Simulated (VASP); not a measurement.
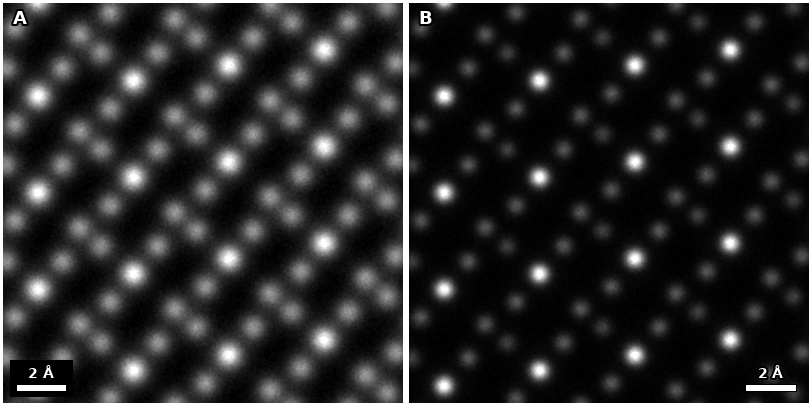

Two simulated images of the same area of EuCoGe3 (I4mm, No. 107) along [111], with a probe of 0.58 Å. One is incoherent Z contrast (Z^1.8 per atom), the other the projected potential of neutral atoms blurred by the probe (iDPC-like, thin sample). Brightness is counted from the darkest point of the image. Shot noise was added. Model: a cell listed in the Materials Project, as set up for an electronic-structure calculation.

**Which panel is which, and how can one tell?**

B is the Z-contrast image and A the potential image. The columns of 1 Co per repeat reach about 22 % of the brightest peak (1 Eu) in B but about 53 % in A, mainly since the potential grows much more slowly with atomic number.

Timing: the PBE single point behind this (5 atoms in its input) took 20 min of wall time on one MPI rank of Intel Xeon 6975P-C (Granite Rapids). Launch command: `mpirun -np 1 vasp_std > vasp.out`. The host was shared with other jobs.
